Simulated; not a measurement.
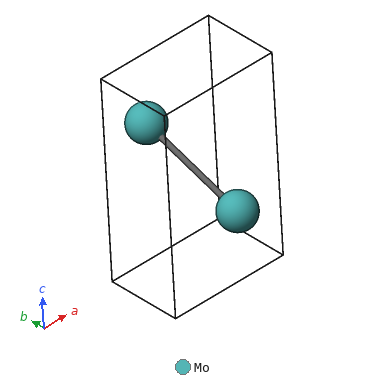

System: Mo, space group P6/mmm (No. 191). The picture shows the cell.

The given structure:
```
CELL_PARAMETERS angstrom
2.74234 0.00000 0.00000
1.37117 -2.37493 -2.49207
1.37117 2.37493 -2.49207
ATOMIC_POSITIONS crystal
Mo 0.75000 0.25000 0.25000
Mo 0.25000 0.75000 0.75000
```

Displacement pattern for amplitude 1 (x, y, z for each atom, in the order of the cell):
| atom | x | y | z |
| --- | --- | --- | --- |
| Mo1 | 0.00 | 0.00 | −1.00 |
| Mo2 | 0.00 | 0.00 | 1.00 |

Calculation: a normal mode of the cell frozen into a crystal at growing amplitude, by plane-wave density functional theory with PAW datasets, free energies less that of the undisturbed cell; scalar-relativistic. Level: PBEsol, no spin polarisation.

wave cutoff 420 eV; k mesh 24×24×24; occupations Gaussian; smearing width 0.15 eV; k shift (0, 0, 0) (mesh steps); start relaxed.

The points at mode amplitude −0.15, −0.05, 0.1 and 0.2 follow from computed ones by symmetry.

What does the calculation give for the energy change against mode amplitude? The mode amplitude takes the values −0.200, −0.150, −0.100, −0.050, 0.000, 0.025, 0.050, 0.075, 0.100, 0.125, 0.150, 0.175, 0.200 Å.

The energy rises on both sides of the starting structure, which is therefore the lowest of these points. The energy change is 727.0 meV/cell at mode amplitude −0.200 Å and 727.0 meV/cell at 0.200 Å; the lowest computed point is at mode amplitude 0.000 Å (0.0 meV/cell), in a single well. The harmonic force constant k (E = k x²/2 near the start) is 35 eV/Å². The phonon wavenumber is 226 cm⁻¹.

```
mode amplitude, largest move (Å)  energy change (meV/cell)
                          -0.200                     727.0
                          -0.150                     398.6
                          -0.100                     175.5
                          -0.050                      44.2
                           0.000                       0.0
                           0.025                      11.2
                           0.050                      44.2
                           0.075                      98.8
                           0.100                     175.5
                           0.125                     275.2
                           0.150                     398.6
                           0.175                     547.8
                           0.200                     727.0
```

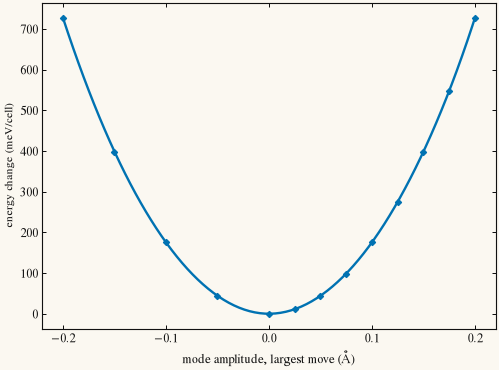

Keep in mind: atoms far too close at some points of the scan.

Timing: 9 of the runs behind this (PBEsol single point; inputs of 2 atoms) took 11 to 16 s of wall time each (median 11 s), on 2 threads of Intel Xeon 6975P-C (Granite Rapids). Launch command: `dft run input.yaml --threads 2 --pin off --max-ram 5120MiB --backend cpu --events-out ev --progress --plain --runs-dir out`. The hosts were shared, so the times are rough. The program was a development build.
